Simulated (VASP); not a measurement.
Geometry relaxation, with input and output: ZrSe$_{3}$ (part 2 of 4)

ZrSe$_{3}$ (8 atoms in the cell); Kohn-Sham DFT of a periodic cell, PBE with D3(BJ), VASP PAW PBE potentials, recommended, no spin polarisation (VASP 6.6.1); cutoff 600 eV, 6×8×4 k-mesh, Gaussian smearing of 0.03 eV. The structure derives from an entry of the Crystallography Open Database.

Geometry of the input (Å; fractional positions):
```
5.4109  0.0000  0.0000
0.0000  3.7488  0.0000
-1.2294  0.0000  9.3636
Zr 0.2850  0.2500  0.6560
Zr 0.7150  0.7500  0.3440
Se 0.7620  0.2500  0.5540
Se 0.2380  0.7500  0.4460
Se 0.4560  0.2500  0.1740
Se 0.5440  0.7500  0.8260
Se 0.8880  0.2500  0.1690
Se 0.1120  0.7500  0.8310
```

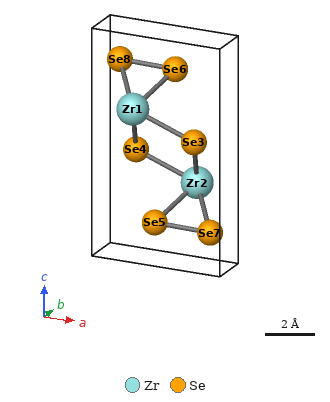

Figure 1. The input geometry (ball-and-stick view of the cell of the calculation, seen slightly off an axis; atoms are numbered from 1 in the order of the input).

## OSZICAR, continued
```
DAV:   1    -0.464381058608E+02   -0.38429E-03   -0.20939E-04  5112   0.833E-02    0.143E-02
DAV:   2    -0.464381039449E+02    0.19159E-05   -0.11197E-05  6008   0.189E-02    0.585E-03
DAV:   3    -0.464381031668E+02    0.77803E-06   -0.22995E-06  3568   0.873E-03
  22 F= -.49766107E+02 E0= -.49765564E+02  d E =-.254994E-03
       N       E                     dE             d eps       ncg     rms          rms(c)
DAV:   1    -0.464371503152E+02    0.95363E-03   -0.12186E-02  5056   0.551E-01    0.556E-02
DAV:   2    -0.464371461699E+02    0.41453E-05   -0.59851E-04  6072   0.117E-01    0.260E-02
DAV:   3    -0.464371341909E+02    0.11979E-04   -0.34713E-05  6832   0.303E-02    0.150E-02
DAV:   4    -0.464371314625E+02    0.27284E-05   -0.78977E-06  7104   0.116E-02    0.702E-03
DAV:   5    -0.464371312726E+02    0.18985E-06   -0.22645E-06  3932   0.777E-03
  23 F= -.49766209E+02 E0= -.49765667E+02  d E =-.101421E-03
       N       E                     dE             d eps       ncg     rms          rms(c)
DAV:   1    -0.464343047857E+02    0.28267E-02   -0.99334E-02  5048   0.158E+00    0.157E-01
DAV:   2    -0.464342673221E+02    0.37464E-04   -0.48180E-03  6040   0.332E-01    0.727E-02
DAV:   3    -0.464341747142E+02    0.92608E-04   -0.29342E-04  7132   0.872E-02    0.430E-02
DAV:   4    -0.464341549600E+02    0.19754E-04   -0.62955E-05  7656   0.325E-02    0.209E-02
DAV:   5    -0.464341533288E+02    0.16312E-05   -0.25322E-05  7828   0.233E-02    0.116E-02
DAV:   6    -0.464341548639E+02   -0.15351E-05   -0.34551E-06  4976   0.880E-03    0.477E-03
DAV:   7    -0.464341556320E+02   -0.76817E-06   -0.65421E-07  3128   0.484E-03
  24 F= -.49766303E+02 E0= -.49765766E+02  d E =-.195246E-03
       N       E                     dE             d eps       ncg     rms          rms(c)
DAV:   1    -0.464313316414E+02    0.28232E-02   -0.41948E-02  5048   0.121E+00    0.132E-01
DAV:   2    -0.464312483413E+02    0.83300E-04   -0.18256E-03  6204   0.238E-01    0.583E-02
DAV:   3    -0.464311882870E+02    0.60054E-04   -0.17374E-04  6896   0.708E-02    0.211E-02
DAV:   4    -0.464311882227E+02    0.64285E-07   -0.32573E-05  7744   0.205E-02    0.110E-02
DAV:   5    -0.464311896242E+02   -0.14015E-05   -0.58443E-06  6684   0.116E-02    0.735E-03
DAV:   6    -0.464311918019E+02   -0.21777E-05   -0.27121E-06  4540   0.628E-03    0.294E-03
DAV:   7    -0.464311925962E+02   -0.79423E-06   -0.55476E-07  3036   0.383E-03
  25 F= -.49766366E+02 E0= -.49765835E+02  d E =-.630007E-04
       N       E                     dE             d eps       ncg     rms          rms(c)
DAV:   1    -0.464313737888E+02   -0.18199E-03   -0.15094E-04  5096   0.723E-02    0.808E-03
DAV:   2    -0.464313736330E+02    0.15584E-06   -0.72835E-06  5800   0.147E-02
  26 F= -.49766366E+02 E0= -.49765836E+02  d E =-.637643E-04
       N       E                     dE             d eps       ncg     rms          rms(c)
DAV:   1    -0.464331712011E+02   -0.17974E-02   -0.38752E-02  5048   0.116E+00    0.841E-02
DAV:   2    -0.464332166192E+02   -0.45418E-04   -0.14624E-03  5968   0.212E-01    0.384E-02
DAV:   3    -0.464331922584E+02    0.24361E-04   -0.87071E-05  7176   0.481E-02    0.161E-02
DAV:   4    -0.464331888028E+02    0.34556E-05   -0.16781E-05  7784   0.189E-02    0.860E-03
DAV:   5    -0.464331879547E+02    0.84813E-06   -0.19090E-06  3888   0.664E-03
  27 F= -.49766444E+02 E0= -.49765918E+02  d E =-.772112E-04
       N       E                     dE             d eps       ncg     rms          rms(c)
DAV:   1    -0.464340768389E+02   -0.88804E-03   -0.10077E-02  5048   0.593E-01    0.426E-02
DAV:   2    -0.464340882356E+02   -0.11397E-04   -0.37580E-04  6052   0.108E-01    0.194E-02
DAV:   3    -0.464340820603E+02    0.61753E-05   -0.22846E-05  7236   0.244E-02    0.827E-03
DAV:   4    -0.464340809342E+02    0.11262E-05   -0.38115E-06  4964   0.949E-03    0.452E-03
DAV:   5    -0.464340804764E+02    0.45781E-06   -0.97059E-07  3204   0.448E-03
  28 F= -.49766450E+02 E0= -.49765926E+02  d E =-.833318E-04
       N       E                     dE             d eps       ncg     rms          rms(c)
DAV:   1    -0.464331298280E+02    0.95111E-03   -0.21974E-02  5084   0.773E-01    0.644E-02
DAV:   2    -0.464331749033E+02   -0.45075E-04   -0.10852E-03  6116   0.152E-01    0.300E-02
DAV:   3    -0.464331631541E+02    0.11749E-04   -0.41603E-05  7280   0.318E-02    0.162E-02
DAV:   4    -0.464331602946E+02    0.28595E-05   -0.11455E-05  7132   0.164E-02    0.614E-03
DAV:   5    -0.464331608586E+02   -0.56402E-06   -0.10240E-06  3588   0.479E-03
  29 F= -.49766536E+02 E0= -.49766019E+02  d E =-.863096E-04
       N       E                     dE             d eps       ncg     rms          rms(c)
DAV:   1    -0.464320317400E+02    0.11286E-02   -0.27215E-02  5092   0.860E-01    0.713E-02
DAV:   2    -0.464320870836E+02   -0.55344E-04   -0.13354E-03  6132   0.169E-01    0.328E-02
DAV:   3    -0.464320730074E+02    0.14076E-04   -0.51716E-05  7360   0.352E-02    0.177E-02
DAV:   4    -0.464320699358E+02    0.30716E-05   -0.14072E-05  7332   0.180E-02    0.697E-03
DAV:   5    -0.464320706725E+02   -0.73664E-06   -0.12678E-06  3676   0.543E-03
  30 F= -.49766566E+02 E0= -.49766055E+02  d E =-.116264E-03
       N       E                     dE             d eps       ncg     rms          rms(c)
DAV:   1    -0.464343431127E+02   -0.22732E-02   -0.19495E-02  5080   0.757E-01    0.116E-01
DAV:   2    -0.464342896719E+02    0.53441E-04   -0.10474E-03  6272   0.156E-01    0.487E-02
DAV:   3    -0.464342427008E+02    0.46971E-04   -0.10538E-04  6272   0.568E-02    0.149E-02
DAV:   4    -0.464342395803E+02    0.31204E-05   -0.20445E-05  7752   0.172E-02    0.807E-03
DAV:   5    -0.464342385667E+02    0.10136E-05   -0.13697E-06  3476   0.586E-03    0.392E-03
DAV:   6    -0.464342376978E+02    0.86887E-06   -0.16388E-06  3840   0.495E-03
  31 F= -.49766570E+02 E0= -.49766060E+02  d E =-.403550E-05
       N       E                     dE             d eps       ncg     rms          rms(c)
DAV:   1    -0.464333005947E+02    0.93797E-03   -0.39463E-03  5056   0.340E-01    0.522E-02
DAV:   2    -0.464332894742E+02    0.11121E-04   -0.21427E-04  6256   0.705E-02    0.219E-02
DAV:   3    -0.464332800986E+02    0.93756E-05   -0.21077E-05  6264   0.255E-02    0.682E-03
DAV:   4    -0.464332801749E+02   -0.76335E-07   -0.37929E-06  5440   0.778E-03
  32 F= -.49766585E+02 E0= -.49766075E+02  d E =-.191472E-04
```

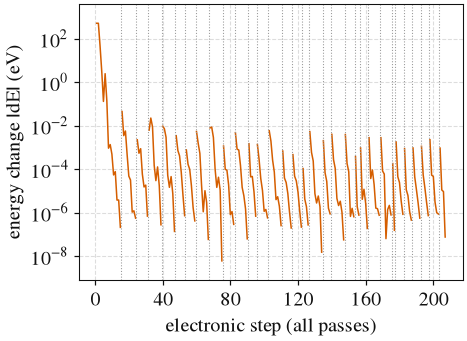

Figure 2. Convergence of the self-consistent field: energy change |dE| against the electronic step. Each stretch between dotted lines is the SCF of one geometry step of a relaxation. The 32 ionic steps take 2 to 15 electronic steps each. The density is held fixed in the first few steps, and dE rises again when its update begins.

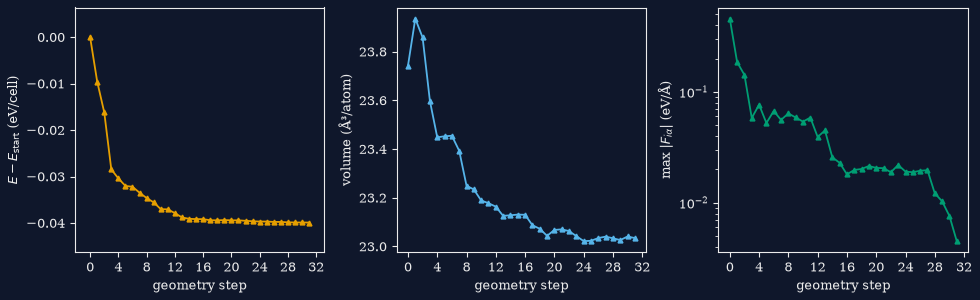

Figure 3. Progress of the relaxation, step by step (steps are counted from 0).

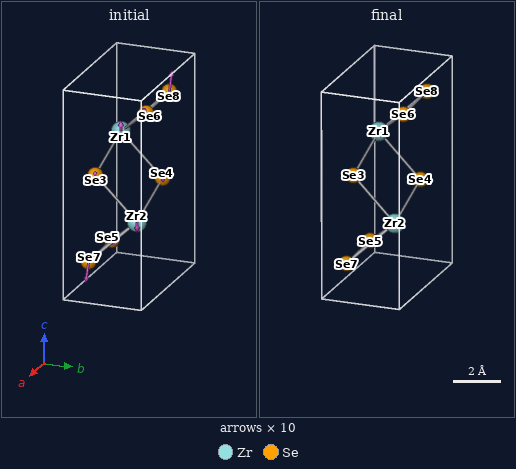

Figure 4. Before (left) and after (right) the relaxation, at one scale (ball-and-stick view of the cell of the calculation, seen at an oblique angle). The pink arrows give the displacements (without the part carried along by the change of the cell), magnified 10 times. The largest moves relative to the cell, 0.093 Å, are those of Se7 and Se8. Largest moves by element: Se 0.093 Å, Zr 0.049 Å. The volume changes by −3.0 %, with a 5.411 → 5.351 Å (−1.1 %), b 3.749 → 3.721 Å (−0.8 %), c 9.444 → 9.329 Å (−1.2 %), β 97.5° → 97.2°. Distances before and after: Se5–Se7 2.344 → 2.401 Å, Zr1–Se3 2.868 → 2.842 Å, Zr1–Se4 2.717 → 2.741 Å, Zr1–Se6 2.733 → 2.724 Å. The space group stays P2_1/m (No. 11). The energy falls by 39.9 meV per cell of the calculation in 31 geometry steps. The largest force component goes from 0.46 to 0.0045 eV/Å. (Atoms are counted from 1 in the order of the input.)

## Parts of OUTCAR
```
SYSTEM = ZrSe3
   PREC = Accurate
   ENCUT = 600
   EDIFF = 1E-6
   ISMEAR = 0
   LREAL = .False.
   LASPH = .True.
   NELM = 80
   ISIF = 3
   GGA = PE
   IVDW = 12
   IBRION = 2
   NSW = 90
   EDIFFG = -0.01
 IVDW          = 12
 VDW_S6        =  1.00000000  s6, scaling of the dipole-dipole dispersion
 VDW_S8        =  0.78750002  s8, scaling of the dipole-quadrupole dispersion
 VDW_A1        =  0.42890000  a1, scaling of the critical radii
 VDW_A2        =  4.44070005  a2, offset of the critical radii
 VDW_RADIUS    = 50.20216178  two-body interaction cutoff (in Angstroms)
 VDW_CNRADIUS  = 21.16708996  CN, coordination number cutoff (in Angstroms)

 ion  position               nearest neighbor table
   1  0.285  0.250  0.656-   4 2.72   4 2.72   6 2.73   6 2.73   8 2.74   8 2.74   3 2.87   3 2.87

   2  0.715  0.750  0.344-   3 2.72   3 2.72   5 2.73   5 2.73   7 2.74   7 2.74   4 2.87   4 2.87

   3  0.762  0.250  0.554-   2 2.72   2 2.72   1 2.87   1 2.87
   4  0.238  0.750  0.446-   1 2.72   1 2.72   2 2.87   2 2.87
   5  0.456  0.250  0.174-   7 2.34   2 2.73   2 2.73
   6  0.544  0.750  0.826-   8 2.34   1 2.73   1 2.73
   7  0.888  0.250  0.169-   5 2.34   2 2.74   2 2.74
   8  0.112  0.750  0.831-   6 2.34   1 2.74   1 2.74

  LATTYP: Found a simple monoclinic cell.
 ALAT       =     5.4109000000
 B/A-ratio  =     0.6928237447
 C/A-ratio  =     1.7453658356
 COS(beta)  =    -0.1301801047

  Lattice vectors:

 A1 = (   5.4109000000,   0.0000000000,   0.0000000000)
 A2 = (   0.0000000000,   3.7488000000,   0.0000000000)
 A3 = (  -1.2294209091,   0.0000000000,   9.3636349901)

Analysis of symmetry for initial positions (statically):
=====================================================================
 Subroutine PRICEL returns:
 Original cell was already a primitive cell.

 Routine SETGRP: Setting up the symmetry group for a
 simple monoclinic supercell.

 Subroutine GETGRP returns: Found  4 space group operations
 (whereof  2 operations were pure point group operations)
 out of a pool of  4 trial point group operations.

The static configuration has the point symmetry S_2 .
 The point group associated with its full space group is C_2h.

Analysis of symmetry for dynamics (positions and initial velocities):
=====================================================================
 Subroutine PRICEL returns:
 Original cell was already a primitive cell.

 Routine SETGRP: Setting up the symmetry group for a
 simple monoclinic supercell.

 Subroutine GETGRP returns: Found  4 space group operations
 (whereof  2 operations were pure point group operations)
 out of a pool of  4 trial point group operations.

The dynamic configuration has the point symmetry S_2 .
 The point group associated with its full space group is C_2h.

 Subroutine INISYM returns: Found  4 space group operations
 (whereof  2 operations are pure point group operations),
 and found     1 'primitive' translations

----------------------------------------------------------------------------------------

                                     Primitive cell

  volume of cell :     189.9355

  direct lattice vectors                    reciprocal lattice vectors
     5.410900000  0.000000000  0.000000000     0.184812138  0.000000000  0.024265353
     0.000000000  3.748800000  0.000000000     0.000000000  0.266752027  0.000000000
    -1.229420909  0.000000000  9.363634990     0.000000000  0.000000000  0.106796132

  length of vectors
     5.410900000  3.748800000  9.444000000     0.186398320  0.266752027  0.106796132

  position of ions in fractional coordinates (direct lattice)
     0.285000000  0.250000000  0.656000000
     0.715000000  0.750000000  0.344000000
     0.762000000  0.250000000  0.554000000
     0.238000000  0.750000000  0.446000000
     0.456000000  0.250000000  0.174000000
     0.544000000  0.750000000  0.826000000
     0.888000000  0.250000000  0.169000000
     0.112000000  0.750000000  0.831000000

  ion indices of the primitive-cell ions
   primitive index   ion index
                 1           1
                 2           2
                 3           3
                 4           4
                 5           5
                 6           6
                 7           7
                 8           8

----------------------------------------------------------------------------------------

 KPOINTS: regular mesh

Automatic generation of k-mesh.
 Grid dimensions read from file:
 generate k-points for:    6    8    4

 Generating k-lattice:

  Cartesian coordinates                     Fractional coordinates (reciprocal lattice)
     0.030802023  0.000000000  0.004044225     0.166666667  0.000000000 -0.000000000
     0.000000000  0.033344003  0.000000000     0.000000000  0.125000000  0.000000000
     0.000000000  0.000000000  0.026699033     0.000000000  0.000000000  0.250000000

  Length of vectors
     0.031066387  0.033344003  0.026699033

  Shift w.r.t. Gamma in fractional coordinates (k-lattice)
     0.000000000  0.000000000  0.000000000

 Subroutine IBZKPT returns following result:
 ===========================================

 Found     70 irreducible k-points:

 Following reciprocal coordinates:
            Coordinates               Weight
  0.000000  0.000000  0.000000      1.000000
  0.166667  0.000000  0.000000      2.000000
  0.333333  0.000000  0.000000      2.000000
  0.500000  0.000000 -0.000000      1.000000
  0.000000  0.125000  0.000000      2.000000
  0.166667  0.125000  0.000000      4.000000
  0.333333  0.125000  0.000000      4.000000
  0.500000  0.125000 -0.000000      2.000000
  0.000000  0.250000  0.000000      2.000000
  0.166667  0.250000  0.000000      4.000000
  0.333333  0.250000  0.000000      4.000000
  0.500000  0.250000 -0.000000      2.000000
  0.000000  0.375000  0.000000      2.000000
  0.166667  0.375000  0.000000      4.000000
  0.333333  0.375000  0.000000      4.000000
  0.500000  0.375000 -0.000000      2.000000
  0.000000  0.500000  0.000000      1.000000
  0.166667  0.500000  0.000000      2.000000
  0.333333  0.500000  0.000000      2.000000
  0.500000  0.500000 -0.000000      1.000000
  0.000000  0.000000  0.250000      2.000000
  0.166667  0.000000  0.250000      2.000000
  0.333333  0.000000  0.250000      2.000000
  0.500000  0.000000  0.250000      2.000000
 [... further k-points ...]
   k-points           NKPTS =     70   k-points in BZ     NKDIM =     70   number of bands    NBANDS=     36
   number of dos      NEDOS =    301   number of ions     NIONS =      8
   total plane-waves  NPLWV = 115200
   dimension x,y,z NGX =    48 NGY =   30 NGZ =   80
   dimension x,y,z NGXF=    96 NGYF=   60 NGZF=  160
   ions per type =               2   6
   NGX,Y,Z   is equivalent  to a cutoff of  14.75, 13.30, 14.08 a.u.
   NGXF,Y,Z  is equivalent  to a cutoff of  29.50, 26.61, 28.17 a.u.
 SYSTEM =  ZrSe3
   PREC   = accura    normal or accurate (medium, high low for compatibility)
   ISTART =      0    job   : 0-new  1-cont  2-samecut
   ICHARG =      2    charge: 1-file 2-atom 10-const
   ISPIN  =      1    spin polarized calculation?
   LNONCOLLINEAR =      F non collinear calculations
   LSORBIT =      F    spin-orbit coupling
   LASPH  =      T    aspherical Exc in radial PAW
   ENCUT  =  600.0 eV  44.10 Ry    6.64 a.u.  10.81  7.49 18.86*2*pi/ulx,y,z
   NELM   =     80;   NELMIN=  2; NELMDL= -5     # of ELM steps
   EDIFF  = 0.1E-05   stopping-criterion for ELM
   LREAL  =      F    real-space projection
   EDIFFG = -.1E-01   stopping-criterion for IOM
   NSW    =     90    number of steps for IOM
   IBRION =      2    ionic relax: 0-MD 1-quasi-New 2-CG
   NFREE  =      1    steps in history (QN), initial steepest desc. (CG)
   ISIF   =      3    stress and relaxation
   ISYM   =      2    0-nonsym 1-usesym 2-fastsym
   POTIM  = 0.5000    time-step for ionic-motion
   TEBEG  =    0.0;   TEEND  =   0.0 temperature during run
   PSTRESS=    0.0 pullay stress
   NELECT =      60.0000    total number of electrons
   NUPDOWN=      -1.0000    fix difference up-down
   EMIN   =  10.00;   EMAX   =-10.00  energy-range for DOS
   EFERMI =   0.00;   METHOD = LEGACY
   ISMEAR =     0;   SIGMA  =   0.03  broadening in eV -4-tet -1-fermi 0-gaus
   EFERMI_NEDOS =   21; number of points for ismear=-14 and -15
   IALGO  =     38    algorithm
   IMIX   =      4    mixing-type and parameters
     AMIX     =   0.40;   BMIX     =  1.00
     AMIX_MAG =   1.60;   BMIX_MAG =  1.00
  volume/ion in A,a.u.               =      23.74       160.22
  Fermi-wavevector in a.u.,A,eV,Ry     =   1.114953  2.106955 16.913672  1.243120
  Thomas-Fermi vector in A             =   2.251553
   LORBIT       =      0    0 simple, 1 ext, 2 COOP (PROOUT), +10 PAW based schemes
   GGA     = PE    functional components
   LHFCALC =     F    Hartree Fock is set to
   AEXX    =    0.0000 exact exchange contribution
   IVDW    =    12    specifies the selected vdW correction
   LEPSILON=     F    determine dielectric tensor
   LRPA    =     F    only Hartree local field effects (RPA)
 conjugate gradient relaxation of ions
 non-spin polarized calculation
 Gauss-broadening in eV      SIGMA  =   0.03
  energy-cutoff  :      600.00
  volume of cell :      189.94
 maximum number of plane-waves:      6376
 NGX is ok and might be reduce to    48
   NGX = 21   NGY = 15   NGZ = 37

--------------------------------------- Ionic step        1  -------------------------------------------

 number of electron      59.9999995 magnetization
```

The PBE+D3(BJ) cell relaxation behind this (8 atoms in its input) took 44 min (wall time) on 4 MPI ranks of AMD EPYC 7R43 (Zen 3). Command: `mpirun -np 4 vasp_std > vasp.out`. The host was shared with other jobs.
